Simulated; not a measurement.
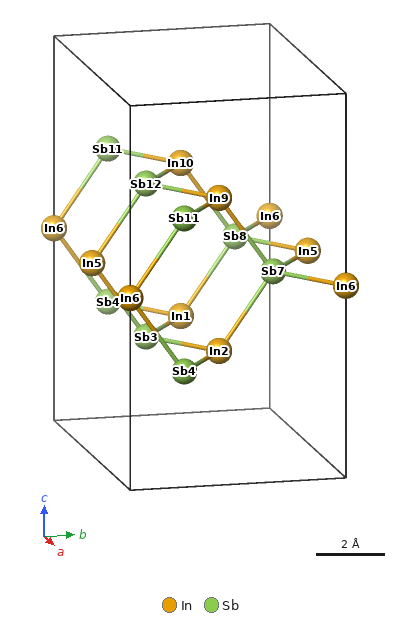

**Figure 1.** The input geometry (ball-and-stick view of the cell of the calculation, with the vacuum cut short, seen slightly off an axis; atoms are numbered from 1 in the order of the input). An atom can appear more than once, as a periodic image.

## Run report: InSb, geometry relaxation (part 1 of 3)

The run: geometry relaxation of InSb (slab, 12 atoms in the cell). Method and program: DFT PBE+D3(BJ), scalar-relativistic, plane waves, PAW, no spin polarisation.

The structure derives from an entry of the Crystallography Open Database. The input holds or restrains some coordinates. It belongs to a series of runs on one base structure; here: clean slab, lower planes held. Figures and captions count atoms from 1; the log counts them from 0 in places.

### The input
```yaml
crystal:
  lattice:
    - [9.2586444657, 0.0, 0.0]
    - [0.0, 6.5468502863, 0.0]
    - [0.0, 0.0, 20.6293222328]
  atoms:
    - { symbol: In, position: [0.25, 0.5, 0.3877975199] }
    - { symbol: In, position: [0.75, 0.5, 0.3877975199] }
    - { symbol: Sb, position: [0.5, 0.25, 0.3877975199] }
    - { symbol: Sb, position: [0.0, 0.25, 0.3877975199] }
    - { symbol: In, position: [0.5, 0.0, 0.5] }
    - { symbol: In, position: [0.0, 0.0, 0.5] }
    - { symbol: Sb, position: [0.75, 0.75, 0.5] }
    - { symbol: Sb, position: [0.25, 0.75, 0.5] }
    - { symbol: In, position: [0.75, 0.5, 0.6122024801] }
    - { symbol: In, position: [0.25, 0.5, 0.6122024801] }
    - { symbol: Sb, position: [0.0, 0.25, 0.6122024801] }
    - { symbol: Sb, position: [0.5, 0.25, 0.6122024801] }
basis:
  ecutwfc: 420
kpoints:
  mp_grid: { grid: [2, 3, 1] }
hamiltonian:
  xc: pbe
  dispersion: d3bj
scf:
  occupations: { method: gaussian, width: 0.1 }
output:
  forces: true
  eigenvalues: true
  write_density: true
  write_potential: true
  elf: true
  volumetric_format: npy
relax:
  adjacent_minimum: "off"
  f_tol: 0.03
  max_steps: 70
  constraints: [{ sites: [0, 1, 2, 3] }]
efield:
  axis: 3
  dipole_correction: true
  ramp_width: 0.04
```

Machine: 4 threads of Arm Neoverse V2, 24 GiB of memory available, shared host.

Launch command:
```bash
dft run input.yaml --threads 4 --pin off --max-ram 10240MiB --backend cpu --events-out ev --progress --plain --runs-dir out
```

### What the program printed
```
Engine: dft, aarch64-unknown-linux-gnu
Pseudopotentials: kind: paw
Pseudopotential: In, paw, valence charge 13, recommended cutoff 420 eV (normal), In.paw
Pseudopotential: Sb, paw, valence charge 15, recommended cutoff 420 eV (normal), Sb.paw
Functional definition: PBE
  parameter kappa = 0.804
  parameter beta = 0.06672455060314922
  exchange = pbe_x(kappa = kappa, mu = beta*pi^2/3)
  correlation = pbe_c(beta = beta)
Crystal: 12 atoms, lattice volume = 1250.446 Å³
Basis set: ecut = 420 eV, 24455 PW (Γ), exchange–correlation on 128×90×288 points (8 copies of the dense FFT grid, shifted against one another)
Bands: 101, of which v1, the nominal top of the filled ones, is band 84 counted from 1 (83 counted from 0)
Symmetry: 4 space group operations
k-points: 4 of 6 (time reversal used)
Non-local potential: In, projectors of the file, l = 0: 2, l = 1: 2, l = 2: 2, l = 3: 2
Non-local potential: Sb, projectors of the file, l = 0: 2, l = 1: 2, l = 2: 2, l = 3: 2
PAW form: soft (Blöchl's): semilocal exchange-correlation on the pseudo side does not see the compensation charge
PAW one-centre angular grid: In, 590 points (default); XC on 64 Gauss nodes
PAW one-centre angular grid: Sb, 590 points (default); XC on 64 Gauss nodes
Initial density: superposition of atomic densities (neutral atoms: chi_scale 0, normalization atom), corrected by the library's trained network
Initial wavefunctions: pseudopotential atomic-orbital guess
Functional: x = pbe(κ = 0.804, μ = 0.2195149727645171), c = pbe(β = 0.06672455060314922)
SCF iter   1: F=—  HF=-72492.853601 eV  |F-HF|=—  |Δ(HF+E_count)|=         —  Δρ=1.27e-3  dr2=6.22e-2  ethr=1.77e-3  p=0.000 e·Å  D=5.92e-14 V/Å  ΔV_dip=-0.00 eV  dr2_dipole=2.32e-8  V_vac-E_F(+/−)=4.42/4.42 eV  ⟨swp⟩=7.5  Hψ=1682  notcnv=0  defer=2
efield: sawtooth ramp at fractional position 0.9800 (placed from the atoms, in the widest stretch of the axis that holds none; the zero of the levels goes with the place), width 0.0400; the density the first Hamiltonian is built on has a dipole p = 0.000 e·Å; the dipole correction subtracts the counter field D = 5.92e-14 V/Å, which shifts the + side's vacuum level by -0.00 eV against the − side's; the planar-averaged density in the ramp window peaks in size at 2.8e-6 e/Å³
preconditioner: auto → LDOS  [metal: Δε(μ)=0.040 eV  Ē_g=12.585 eV  σ=0.100 eV  W_gap=0.22  n_scr=156 (ndim 8)  ℏωp=10.9 eV  f_vac=0.612  D(μ)=10.64/eV (n_scr^D=44)  β→1.0]
SCF iter   2: F=—  HF=-72492.845948 eV  |F-HF|=—  |Δ(HF+E_count)|=   7.65e-3  Δρ=9.34e-4  dr2=1.36e-2  ethr=3.70e-5  p=0.000 e·Å  D=8.03e-6 V/Å  ΔV_dip=-0.00 eV  dr2_dipole=8.66e-10  V_vac-E_F(+/−)=4.45/4.45 eV  ⟨swp⟩=2.0  Hψ=742  notcnv=0  defer=28
SCF iter   3: F=—  HF=-72492.843830 eV  |F-HF|=—  |Δ(HF+E_count)|=   2.12e-3  Δρ=3.67e-4  dr2=2.87e-3  ethr=8.10e-6  p=0.000 e·Å  D=2.85e-6 V/Å  ΔV_dip=-0.00 eV  dr2_dipole=2.06e-8  V_vac-E_F(+/−)=4.45/4.45 eV  ⟨swp⟩=2.0  Hψ=633  notcnv=0  defer=28
SCF iter   4: F=—  HF=-72492.843268 eV  |F-HF|=—  |Δ(HF+E_count)|=   5.62e-4  Δρ=9.77e-5  dr2=2.28e-4  ethr=1.71e-6  p=0.000 e·Å  D=3.08e-7 V/Å  ΔV_dip=-0.00 eV  dr2_dipole=2.47e-11  V_vac-E_F(+/−)=4.46/4.46 eV  ⟨swp⟩=2.0  Hψ=587  notcnv=0  defer=28
SCF iter   5: F=—  HF=-72492.843271 eV  |F-HF|=—  |Δ(HF+E_count)|=   3.56e-6  Δρ=3.87e-5  dr2=5.38e-5  ethr=1.36e-7  p=0.000 e·Å  D=1.00e-7 V/Å  ΔV_dip=-0.00 eV  dr2_dipole=3.53e-11  V_vac-E_F(+/−)=4.47/4.47 eV  ⟨swp⟩=2.0  Hψ=709  notcnv=0  defer=28
SCF iter   6: F=-72492.843266 eV  HF=-72492.843266 eV  |F-HF|=1.97e-7  |Δ(HF+E_count)|=   5.02e-6  Δρ=1.23e-5  dr2=3.04e-6  ethr=1.34e-8  p=-0.000 e·Å  D=-5.46e-8 V/Å  ΔV_dip=0.00 eV  dr2_dipole=3.17e-12  V_vac-E_F(+/−)=4.47/4.47 eV  ⟨swp⟩=22.5  Hψ=4735  notcnv=0
SCF 1 converged in 6 iterations: F = -72492.843266 eV  dr2 = 3.04e-6
  greatest PAW one-centre occupation: 0.995 electrons in one spin orbital (limit 2), on the Sb atom at site 11 (counted from 0), in its partial waves of l = 2
relax step   1: F+E_penalty+E_count = -72492.84326647 eV  Δ(F+E_penalty+E_count) = +0.000e0 eV  max|allowed force component| = 8.360e-1 eV/Å  Δτ_max = 0.0000 Å  (6 SCF iters, dr2 threshold 2.25e-5 eV, accepted)
Initial density: handed on by an earlier stage of this run
Initial wavefunctions: those handed on with the density
iter 1 solved again at ethr=1.16e-4 eV; its pass at ethr=3.10e-3 eV (dr2=1.94e-1 eV) is discarded
SCF iter   1: F=—  HF=-72493.542064 eV  |F-HF|=—  |Δ(HF+E_count)|=         —  Δρ=3.32e-3  dr2=1.94e-1  ethr=1.16e-4  p=-0.000 e·Å  D=-1.43e-7 V/Å  ΔV_dip=0.00 eV  dr2_dipole=6.75e-7  V_vac-E_F(+/−)=4.53/4.53 eV  ⟨swp⟩=1.2  Hψ=1471  notcnv=0  defer=16
efield: sawtooth ramp at fractional position 0.9800 (handed on by an earlier solve), width 0.0400; the density the first Hamiltonian is built on has a dipole p = -0.000 e·Å; the dipole correction subtracts the counter field D = -1.43e-7 V/Å, which shifts the + side's vacuum level by +0.00 eV against the − side's; the planar-averaged density in the ramp window peaks in size at 1.6e-7 e/Å³
preconditioner: auto → LDOS  [insulator: Δε(μ)=0.143 eV  Ē_g=12.583 eV  σ=0.100 eV  W_gap=0.69  n_scr=156 (ndim 8)  ℏωp=10.9 eV  f_vac=0.611  D(μ)=4.83/eV (n_scr^D=10)  ε∞_Penn≈1.8  β→1.0]
SCF iter   2: F=—  HF=-72493.507718 eV  |F-HF|=—  |Δ(HF+E_count)|=   3.43e-2  Δρ=9.82e-4  dr2=1.57e-2  ethr=1.16e-4  p=-0.027 e·Å  D=-3.98e-3 V/Å  ΔV_dip=0.08 eV  dr2_dipole=2.91e-4  V_vac-E_F(+/−)=4.58/4.50 eV  ⟨swp⟩=2.0  Hψ=610  notcnv=0  defer=16
SCF iter   3: F=—  HF=-72493.506425 eV  |F-HF|=—  |Δ(HF+E_count)|=   1.29e-3  Δρ=4.85e-4  dr2=5.20e-3  ethr=9.37e-6  p=-0.027 e·Å  D=-3.93e-3 V/Å  ΔV_dip=0.08 eV  dr2_dipole=2.13e-5  V_vac-E_F(+/−)=4.58/4.50 eV  ⟨swp⟩=2.0  Hψ=707  notcnv=0  defer=16
SCF iter   4: F=—  HF=-72493.505241 eV  |F-HF|=—  |Δ(HF+E_count)|=   1.18e-3  Δρ=1.30e-4  dr2=5.81e-4  ethr=3.09e-6  p=-0.029 e·Å  D=-4.16e-3 V/Å  ΔV_dip=0.09 eV  dr2_dipole=1.66e-5  V_vac-E_F(+/−)=4.58/4.50 eV  ⟨swp⟩=2.0  Hψ=723  notcnv=0  defer=23
SCF iter   5: F=-72493.505166 eV  HF=-72493.505195 eV  |F-HF|=2.84e-5  |Δ(HF+E_count)|=   4.65e-5  Δρ=4.04e-5  dr2=3.94e-5  ethr=2.60e-8  p=-0.030 e·Å  D=-4.31e-3 V/Å  ΔV_dip=0.09 eV  dr2_dipole=4.73e-6  V_vac-E_F(+/−)=4.59/4.50 eV  ⟨swp⟩=20.8  Hψ=4304  notcnv=0
SCF 2 converged in 5 iterations: F = -72493.505166 eV  dr2 = 3.94e-5
  greatest PAW one-centre occupation: 0.996 electrons in one spin orbital (limit 2), on the Sb atom at site 11 (counted from 0), in its partial waves of l = 2
relax step   2: F+E_penalty+E_count = -72493.50516622 eV  Δ(F+E_penalty+E_count) = -6.619e-1 eV  max|allowed force component| = 5.992e-1 eV/Å  Δτ_max = 0.1949 Å  (5 SCF iters, dr2 threshold 4.37e-5 eV, accepted)
SCF iter   1: F=—  HF=-72494.087836 eV  |F-HF|=—  |Δ(HF+E_count)|=         —  Δρ=3.28e-3  dr2=9.31e-2  ethr=1.41e-3  p=-0.030 e·Å  D=-4.31e-3 V/Å  ΔV_dip=0.09 eV  dr2_dipole=6.64e-4  V_vac-E_F(+/−)=4.53/4.44 eV  ⟨swp⟩=5.2  Hψ=1047  notcnv=0  defer=19
efield: sawtooth ramp at fractional position 0.9800 (handed on by an earlier solve), width 0.0400; the density the first Hamiltonian is built on has a dipole p = -0.030 e·Å; the dipole correction subtracts the counter field D = -4.31e-3 V/Å, which shifts the + side's vacuum level by +0.09 eV against the − side's; the planar-averaged density in the ramp window peaks in size at 1.2e-7 e/Å³
preconditioner: auto → LDOS  [insulator: Δε(μ)=0.158 eV  Ē_g=12.568 eV  σ=0.100 eV  W_gap=0.72  n_scr=156 (ndim 8)  ℏωp=10.9 eV  f_vac=0.612  D(μ)=2.81/eV (n_scr^D=4)  ε∞_Penn≈1.8  β→1.0]
SCF iter   2: F=—  HF=-72494.076424 eV  |F-HF|=—  |Δ(HF+E_count)|=   1.14e-2  Δρ=1.05e-3  dr2=1.76e-2  ethr=5.54e-5  p=-0.053 e·Å  D=-7.70e-3 V/Å  ΔV_dip=0.16 eV  dr2_dipole=6.51e-4  V_vac-E_F(+/−)=4.57/4.41 eV  ⟨swp⟩=2.0  Hψ=771  notcnv=0  defer=36
SCF iter   3: F=—  HF=-72494.072677 eV  |F-HF|=—  |Δ(HF+E_count)|=   3.75e-3  Δρ=4.93e-4  dr2=4.68e-3  ethr=1.05e-5  p=-0.060 e·Å  D=-8.62e-3 V/Å  ΔV_dip=0.18 eV  dr2_dipole=9.40e-5  V_vac-E_F(+/−)=4.58/4.40 eV  ⟨swp⟩=2.0  Hψ=694  notcnv=0  defer=36
SCF iter   4: F=—  HF=-72494.071270 eV  |F-HF|=—  |Δ(HF+E_count)|=   1.41e-3  Δρ=9.49e-5  dr2=1.42e-4  ethr=2.79e-6  p=-0.057 e·Å  D=-8.26e-3 V/Å  ΔV_dip=0.17 eV  dr2_dipole=2.33e-6  V_vac-E_F(+/−)=4.57/4.40 eV  ⟨swp⟩=2.0  Hψ=693  notcnv=0  defer=36
SCF iter   5: F=-72494.071265 eV  HF=-72494.071272 eV  |F-HF|=7.10e-6  |Δ(HF+E_count)|=   1.32e-6  Δρ=2.67e-5  dr2=1.68e-5  ethr=1.34e-8  p=-0.058 e·Å  D=-8.44e-3 V/Å  ΔV_dip=0.17 eV  dr2_dipole=3.36e-9  V_vac-E_F(+/−)=4.57/4.40 eV  ⟨swp⟩=20.5  Hψ=4383  notcnv=0
SCF 3 converged in 5 iterations: F = -72494.071265 eV  dr2 = 1.68e-5
  greatest PAW one-centre occupation: 0.996 electrons in one spin orbital (limit 2), on the Sb atom at site 3 (counted from 0), in its partial waves of l = 2
relax step   3: F+E_penalty+E_count = -72494.07126455 eV  Δ(F+E_penalty+E_count) = -5.661e-1 eV  max|allowed force component| = 4.369e-1 eV/Å  Δτ_max = 0.1951 Å  (5 SCF iters, dr2 threshold 2.24e-5 eV, accepted)
SCF iter   1: F=—  HF=-72494.288602 eV  |F-HF|=—  |Δ(HF+E_count)|=         —  Δρ=3.80e-3  dr2=1.36e-1  ethr=7.19e-4  p=-0.058 e·Å  D=-8.44e-3 V/Å  ΔV_dip=0.17 eV  dr2_dipole=2.61e-4  V_vac-E_F(+/−)=4.52/4.35 eV  ⟨swp⟩=6.0  Hψ=1260  notcnv=0  defer=28
efield: sawtooth ramp at fractional position 0.9800 (handed on by an earlier solve), width 0.0400; the density the first Hamiltonian is built on has a dipole p = -0.058 e·Å; the dipole correction subtracts the counter field D = -8.44e-3 V/Å, which shifts the + side's vacuum level by +0.17 eV against the − side's; the planar-averaged density in the ramp window peaks in size at 1.1e-7 e/Å³
preconditioner: auto → LDOS  [insulator: Δε(μ)=0.159 eV  Ē_g=12.548 eV  σ=0.100 eV  W_gap=0.73  n_scr=156 (ndim 8)  ℏωp=10.9 eV  f_vac=0.613  D(μ)=2.79/eV (n_scr^D=4)  ε∞_Penn≈1.8  β→1.0]
SCF iter   2: F=—  HF=-72494.287945 eV  |F-HF|=—  |Δ(HF+E_count)|=   6.57e-4  Δρ=1.46e-3  dr2=6.32e-2  ethr=8.11e-5  p=-0.070 e·Å  D=-1.01e-2 V/Å  ΔV_dip=0.21 eV  dr2_dipole=5.46e-5  V_vac-E_F(+/−)=4.53/4.32 eV  ⟨swp⟩=2.2  Hψ=833  notcnv=0  defer=40
SCF iter   3: F=—  HF=-72494.274184 eV  |F-HF|=—  |Δ(HF+E_count)|=   1.38e-2  Δρ=7.26e-4  dr2=1.53e-2  ethr=3.76e-5  p=-0.055 e·Å  D=-7.96e-3 V/Å  ΔV_dip=0.16 eV  dr2_dipole=1.22e-7  V_vac-E_F(+/−)=4.48/4.32 eV  ⟨swp⟩=2.0  Hψ=725  notcnv=0  defer=40
SCF iter   4: F=—  HF=-72494.270305 eV  |F-HF|=—  |Δ(HF+E_count)|=   3.88e-3  Δρ=2.08e-4  dr2=1.09e-3  ethr=9.08e-6  p=-0.061 e·Å  D=-8.84e-3 V/Å  ΔV_dip=0.18 eV  dr2_dipole=1.32e-5  V_vac-E_F(+/−)=4.50/4.32 eV  ⟨swp⟩=2.0  Hψ=678  notcnv=0  defer=38
SCF iter   5: F=—  HF=-72494.270016 eV  |F-HF|=—  |Δ(HF+E_count)|=   2.89e-4  Δρ=3.75e-5  dr2=4.37e-5  ethr=6.49e-7  p=-0.060 e·Å  D=-8.75e-3 V/Å  ΔV_dip=0.18 eV  dr2_dipole=5.89e-9  V_vac-E_F(+/−)=4.50/4.32 eV  ⟨swp⟩=2.0  Hψ=660  notcnv=0  defer=38
SCF iter   6: F=-72494.270020 eV  HF=-72494.270020 eV  |F-HF|=3.81e-7  |Δ(HF+E_count)|=   4.16e-6  Δρ=9.60e-6  dr2=2.44e-6  ethr=2.60e-8  p=-0.061 e·Å  D=-8.83e-3 V/Å  ΔV_dip=0.18 eV  dr2_dipole=3.44e-7  V_vac-E_F(+/−)=4.50/4.32 eV  ⟨swp⟩=21.8  Hψ=4595  notcnv=0
SCF 4 converged in 6 iterations: F = -72494.270020 eV  dr2 = 2.44e-6
relax step   4: F+E_penalty+E_count = -72494.27001981 eV  Δ(F+E_penalty+E_count) = -1.988e-1 eV  max|allowed force component| = 3.593e-1 eV/Å  Δτ_max = 0.2000 Å  (6 SCF iters, dr2 threshold 9.81e-5 eV, accepted)
```
